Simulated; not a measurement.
Single-point calculation, with input and output: In2S3

System: In2S3 (10 atoms in the cell).
Method: DFT, r2SCAN, plane waves, PAW, no spin polarisation.

The structure derives from an entry of the Crystallography Open Database. The geometry comes from this level: r2SCAN. It belongs to a series of runs on one base structure; here: volume -6%.

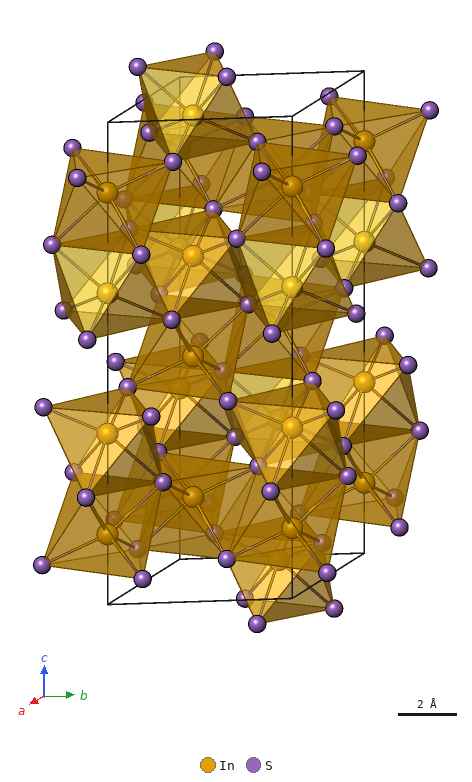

Figure 1. The structure as given in the input (polyhedral view of the cell 3 times as large as that of the calculation, set on its symmetry axes, seen slightly off an axis; polyhedra are completed across the faces of the cell). An atom can appear more than once, as a periodic image.

The input:
```yaml
crystal:
  lattice:
    - [3.2332902966, 1.8667410232, 5.7886418858]
    - [-3.2332902966, 1.8667410232, 5.7886418858]
    - [0.0, -3.7334820463, 5.7886418858]
  atoms:
    - { symbol: In, position: [0.354361629, 0.354361629, 0.354361629] }
    - { symbol: In, position: [0.145638371, 0.145638371, 0.145638371] }
    - { symbol: In, position: [0.645638371, 0.645638371, 0.645638371] }
    - { symbol: In, position: [0.854361629, 0.854361629, 0.854361629] }
    - { symbol: S, position: [0.5496421825, 0.9503578175, 0.25] }
    - { symbol: S, position: [0.25, 0.5496421825, 0.9503578175] }
    - { symbol: S, position: [0.9503578175, 0.25, 0.5496421825] }
    - { symbol: S, position: [0.4503578175, 0.0496421825, 0.75] }
    - { symbol: S, position: [0.75, 0.4503578175, 0.0496421825] }
    - { symbol: S, position: [0.0496421825, 0.75, 0.4503578175] }
kpoints:
  mp_grid: { grid: [4, 4, 4] }
hamiltonian:
  xc: r2scan
scf:
  occupations: { method: fixed }
  n_extra_bands: 6
output:
  forces: true
  stress: true
  eigenvalues: true
```

Hardware: 2 threads of Arm Neoverse V2, 24 GiB of memory available, shared host.

Launch command:
```bash
dft run input.yaml --threads 2 --pin off --max-ram 3686MiB --backend cpu --events-out ev --progress --plain --runs-dir out
```

Output:
```
scf.n_extra_bands = 6 over 44 filled bands (N_el = 88.0): the run solves 50 bands
Engine: dft, aarch64-unknown-linux-gnu
Pseudopotentials: kind: paw
Pseudopotential: In, paw, valence charge 13, recommended cutoff 500 eV (meta_gga), In.paw
Pseudopotential: S, paw, valence charge 6, recommended cutoff 500 eV (meta_gga), S.paw
Functional definition: r2SCAN
  parameter k0 = 0.174
  parameter k1 = 0.065
  parameter a1 = 4.9479
  exchange = r2scan_x(k0 = k0, k1 = k1, a1 = a1)
  correlation = r2scan_c
Crystal: 10 atoms, lattice volume = 209.632 Å³
Basis set: ecut = 500 eV, 5355 PW (Γ), exchange–correlation on 216×216×216 points (64 copies of the dense FFT grid, shifted against one another)
Bands: 50, of which v1, the nominal top of the filled ones, is band 44 counted from 1 (43 counted from 0)
Symmetry: 12 space group operations
Space group: R-3c (ITA 167), of the structure as read, at distance tolerance 5.9e-5 Å
k-points: 13 of 64
Non-local potential: In, projectors of the file, l = 0: 2, l = 1: 2, l = 2: 2, l = 3: 2
Non-local potential: S, projectors of the file, l = 0: 2, l = 1: 2, l = 2: 2
PAW form: soft (Blöchl's): semilocal exchange-correlation on the pseudo side does not see the compensation charge
PAW frozen core: In, regenerated for the run's functional (the file was generated under x = pbe(κ = 0.804, μ = 0.2195149727645171), c = pbe(β = 0.06672455060314922))
PAW frozen core: S, regenerated for the run's functional (the file was generated under x = pbe(κ = 0.804, μ = 0.2195149727645171), c = pbe(β = 0.06672455060314922))
PAW one-centre angular grid: In, 590 points (default); XC on 289 of its mesh's 2783 points in the sphere
PAW one-centre angular grid: S, 302 points (default); XC on 160 Gauss nodes
Initial density: superposition of atomic densities (neutral atoms: chi_scale 0, normalization atom), corrected by the library's trained network
Initial wavefunctions: pseudopotential atomic-orbital guess
Functional: x = r2scan, c = r2scan; τ floored in thin density (d = 2e-4 eV/Å³)
SCF iter   1: F=—  HF=-27889.284349 eV  |F-HF|=—  |Δ(HF+E_count)|=         —  Δρ=7.87e-3  dr2=6.71e-2  dr2_τ=5.22e-2  ethr=1.77e-3  ⟨swp⟩=4.6  Hψ=2108  notcnv=0  defer=51
preconditioner: auto → Resta (q_TF=auto, 2.361 Å⁻¹)  ε∞=4.2  [insulator: Δε(μ)=1.523 eV  Ē_g=13.446 eV  n_scr=58 (ndim 8)  ℏωp=24.1 eV  f_vac=0.015  ε∞_Penn≈4.2]
SCF iter   2: F=—  HF=-27889.387877 eV  |F-HF|=—  |Δ(HF+E_count)|=   1.04e-1  Δρ=4.18e-3  dr2=2.24e-2  dr2_τ=5.26e-4  ethr=7.63e-5  ⟨swp⟩=3.0  Hψ=1366  notcnv=0  defer=51
SCF iter   3: F=—  HF=-27889.389405 eV  |F-HF|=—  |Δ(HF+E_count)|=   1.53e-3  Δρ=7.86e-4  dr2=8.18e-4  dr2_τ=1.08e-4  ethr=2.54e-5  ⟨swp⟩=3.0  Hψ=1111  notcnv=0  defer=52
SCF iter   4: F=—  HF=-27889.389558 eV  |F-HF|=—  |Δ(HF+E_count)|=   1.53e-4  Δρ=1.52e-4  dr2=4.59e-5  dr2_τ=2.42e-6  ethr=9.29e-7  ⟨swp⟩=2.3  Hψ=1212  notcnv=0  defer=52
SCF iter   5: F=—  HF=-27889.389510 eV  |F-HF|=—  |Δ(HF+E_count)|=   4.84e-5  Δρ=2.88e-5  dr2=2.76e-6  dr2_τ=4.00e-8  ethr=5.22e-8  ⟨swp⟩=2.2  Hψ=1125  notcnv=0  defer=38
SCF iter   6: F=—  HF=-27889.389510 eV  |F-HF|=—  |Δ(HF+E_count)|=   7.87e-7  Δρ=8.72e-6  dr2=1.53e-7  dr2_τ=1.36e-8  ethr=3.14e-9  ⟨swp⟩=2.3  Hψ=1129  notcnv=0  defer=39
SCF iter   7: F=-27889.389510 eV  HF=-27889.389510 eV  |F-HF|=2.73e-10  |Δ(HF+E_count)|=   2.94e-8  Δρ=2.27e-6  dr2=1.32e-8  dr2_τ=8.94e-10  ethr=1.14e-10  ⟨swp⟩=12.5  Hψ=3175  notcnv=0
SCF 1 converged in 7 iterations: F = -27889.389510 eV  dr2 = 1.32e-8
  greatest PAW one-centre occupation: 0.986 electrons in one spin orbital (limit 2), on the In atom at site 3 (counted from 0), in its partial waves of l = 2
```

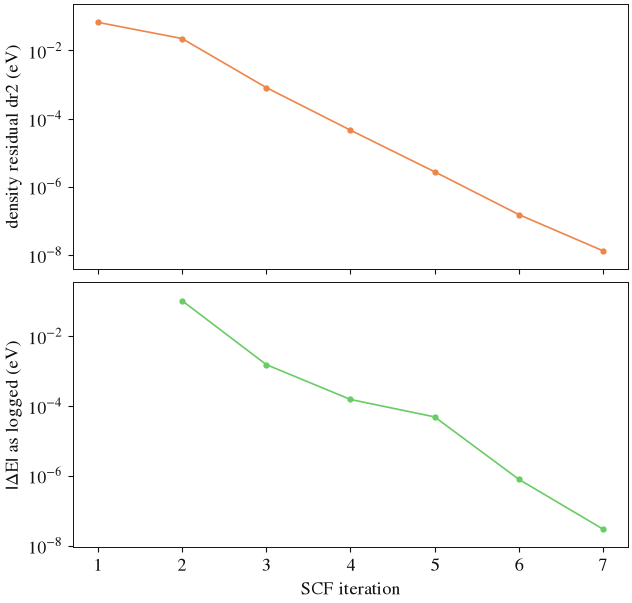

Figure 2. Convergence of the self-consistent field: density residual dr2 and size of the energy change against the SCF iteration. The residual falls at every step.

```
SCF converged after 7 iterations
Free energy (F): -27889.389510 eV
Harris-Foulkes:  -27889.389510 eV  (|F-HF|=2.73e-10)
Internal energy: -27889.389510 eV  (E = F + TS)
E sigma→0 (E₀):  -27889.389510 eV
Fermi energy:    7.340833 eV
--- Per-component energies (eV) ---
  E_band       = -157.371961
  E_kinetic    = 1626.323219
  E_local      = -5649.254731  (includes V_loc(G=0)·N_el)
  E_nonlocal   = 1651.529751
  E_hartree    = 2228.548106
  E_xc         = -1353.862336
  E_vxc        = -991.381638  (∫ρ·V_xc dr)
  E_paw        = -20411.133868  (= ΣΔE_a)
  E_vpaw       = -1305.848755  (= ΣTr[D̂ρ^β])
  E_aug_tail   = 0.000037  (compensation charges beyond the density's cutoff)
  E_vtau       = 54.164085  (kinetic-family band-sum trace: ∫τ·v_τ [+ j·A + Jᵃ·Aᵃ] dr)
  E_ewald      = -5984.743272
  E_core_change = 3.203583  (= ΣΔE_core)
  E_smearing   = -0.000000  (= −TS)
  E_closure    = -0.000000  (closes the sum)
  Σ components = -27889.389510   (vs F -27889.389510, Δ=0.00e0)
--- Forces (eV/Å), atoms counted from 1 ---
  atom   1  In    -0.00000000     0.00000000     0.05983671
  atom   2  In    -0.00000000    -0.00000000    -0.05983671
  atom   3  In     0.00000000    -0.00000000    -0.05983671
  atom   4  In     0.00000000     0.00000000     0.05983671
  atom   5  S      0.05052438    -0.00000000    -0.00000000
  atom   6  S     -0.02526219     0.04375540    -0.00000000
  atom   7  S     -0.02526219    -0.04375540     0.00000000
  atom   8  S     -0.05052438    -0.00000000    -0.00000000
  atom   9  S      0.02526219    -0.04375540     0.00000000
  atom  10  S      0.02526219     0.04375540    -0.00000000
  max |Σ_I F_I| component: 4.16e-17 eV/Å
--- Stress (GPa, compression-positive) ---
        6.180568       0.000000       0.000000
        0.000000       6.180568      -0.000000
        0.000000      -0.000000       5.643000
  P = ⅓ Tr σ = 6.0014 GPa (60.014 kbar)
--- Band table (eV; the first three rows and the last of 13) ---
  k-point 0: bands = ["-7.4215", "-7.4215", "-7.1255", "-7.1255", "-6.9169", "-6.9169", "-6.9050", "-6.8799", "-6.8799", "-6.8352", "-6.7390", "-6.7390", "-6.7344", "-6.7344", "-6.7343", "-6.7245", "-6.7245", "-6.6860", "-6.6860", "-6.6738", "-6.6139", "-4.7220", "-4.3572", "-4.3572", "-3.5356", "-3.5356", "0.5757", "0.9826", "2.7686", "2.7686", "2.8635", "3.4338", "4.0801", "4.0801", "4.4334", "6.3737", "6.3737", "6.7648", "6.7648", "6.7720", "7.1168", "7.1168", "7.1508", "7.1508", "8.9175", "10.2825", "11.0054", "13.0665", "13.0665", "13.1602"]
  k-point 1: bands = ["-7.4123", "-7.3785", "-7.1662", "-7.1200", "-7.0773", "-6.9305", "-6.8759", "-6.8662", "-6.8250", "-6.8155", "-6.7573", "-6.7561", "-6.7435", "-6.7427", "-6.7275", "-6.7102", "-6.7037", "-6.7032", "-6.6828", "-6.6816", "-6.3436", "-4.8327", "-4.4175", "-4.3500", "-3.7925", "-3.6359", "0.8839", "1.2533", "1.8426", "3.1825", "3.3778", "4.1409", "4.2389", "4.7535", "5.0818", "5.1635", "5.8359", "5.8777", "6.5254", "6.6998", "6.7130", "6.7477", "7.1892", "7.3408", "10.2217", "10.2539", "11.2987", "12.1603", "12.8492", "12.8862"]
  k-point 2: bands = ["-7.3131", "-7.3131", "-7.2677", "-7.2677", "-7.0115", "-7.0115", "-6.8656", "-6.8656", "-6.8069", "-6.8069", "-6.7631", "-6.7631", "-6.7510", "-6.7510", "-6.7174", "-6.7174", "-6.6988", "-6.6988", "-6.6759", "-6.6759", "-5.6360", "-5.6360", "-4.1947", "-4.1947", "-3.9736", "-3.9736", "1.2874", "1.2874", "2.4002", "2.4002", "4.2361", "4.2361", "4.4128", "4.4128", "5.4439", "5.4439", "6.0226", "6.0226", "6.1095", "6.1095", "6.3588", "6.3588", "7.2112", "7.2112", "10.2491", "10.2491", "11.3418", "11.3418", "13.3284", "13.3284"]
  k-point 12: bands = ["-7.2972", "-7.2972", "-7.2972", "-7.2972", "-6.8817", "-6.8817", "-6.8817", "-6.8817", "-6.8515", "-6.8515", "-6.7726", "-6.7726", "-6.7431", "-6.7431", "-6.7431", "-6.7431", "-6.6951", "-6.6951", "-6.6951", "-6.6951", "-5.7844", "-5.7844", "-3.9860", "-3.9860", "-3.9860", "-3.9860", "1.3696", "1.3696", "2.9800", "2.9800", "3.8691", "3.8691", "3.8691", "3.8691", "5.0042", "5.0042", "5.8418", "5.8418", "5.8418", "5.8418", "7.0911", "7.0911", "7.0911", "7.0911", "10.1262", "10.1262", "11.7345", "11.7345", "13.4483", "13.4483"]
```

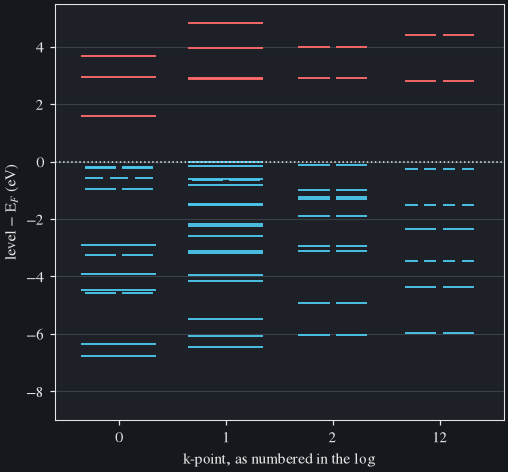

Figure 3. Kohn–Sham levels near the Fermi level (dotted) at the few k-points that the log prints; levels within 0.02 eV of each other stand side by side. Among these points the highest filled and lowest empty levels are 1.58 eV apart, which is the gap on the mesh.

Summary:

| quantity | value |
| --- | --- |
| outcome | converged |
| space group (tolerance 0.01 Å) | R-3c (167) |
| electrons treated | 88 |
| free energy | −27889.3895 eV |
| Fermi energy | 7.341 eV |
| gap on the k-point mesh | 1.58 eV |
| pressure | 6.00 GPa |
| largest force (length of the vector) | 0.060 eV/Å |
| wall time | 9.5 s (CPU time 19 s) |
| peak memory | 1.2 GiB |

The cell is under a pressure of 6.0 GPa at this level, so it is not at its equilibrium volume.
